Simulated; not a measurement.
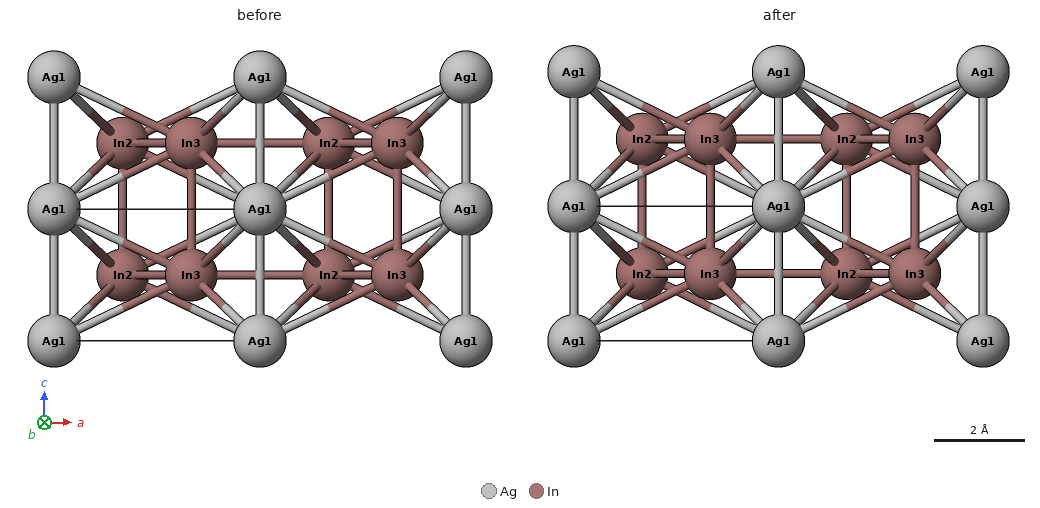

The structure of solid In2Ag (a generated structure, set up in P6/mmm) before (left) and after (right) a relaxation, at one scale.

Style: ball-and-stick. Shown: the cell of the calculation, repeated 2 × 1 × 2 with one cell outlined, along the b axis.

Case: B → In on all its sites, cell and atoms relaxed.

These are results of DFT PBE, scalar-relativistic, plane waves, PAW, not measurements. Settings: plane-wave cutoff 420 eV; k-point mesh 9 × 9 × 14; occupations gaussian; smearing width 0.1 eV; no spin polarisation; cell and atoms relaxed; force threshold 0.01 eV/Å; at most 60 steps.

**What changed between the two?**

The energy falls by 10.8 meV per cell of the calculation in 2 accepted moves (3 points after the start). All forces vanish by symmetry, so only the cell relaxes. The pressure goes from 0.39 to 0.02 GPa. The SCF was repeated once at an unchanged geometry on a basis and grid sized afresh for the cell, which shifted the energy by 0.1 meV per cell of the calculation at most. The atoms keep their places relative to the cell (all moves are under 0.005 Å). Cell: a = b 5.312 → 5.274 Å (−0.7 %), c 2.945 → 3.004 Å (+2.0 %). Volume +0.6 %. Among the contacts that change: Ag1–Ag1 2.945 → 3.004 Å, In2–In2 2.945 → 3.004 Å, In2–In3 3.067 → 3.045 Å, Ag1–In2 3.402 → 3.395 Å. The space group stays P6/mmm (No. 191).

The PBE cell relaxation behind this (3 atoms in its input) took 22 s on one thread (processor not recorded). Launch command: `dft run input.yaml --threads 1 --pin off --max-ram 1331MiB --backend cpu --events-out ev --progress --plain --runs-dir out`. The program was a development build.
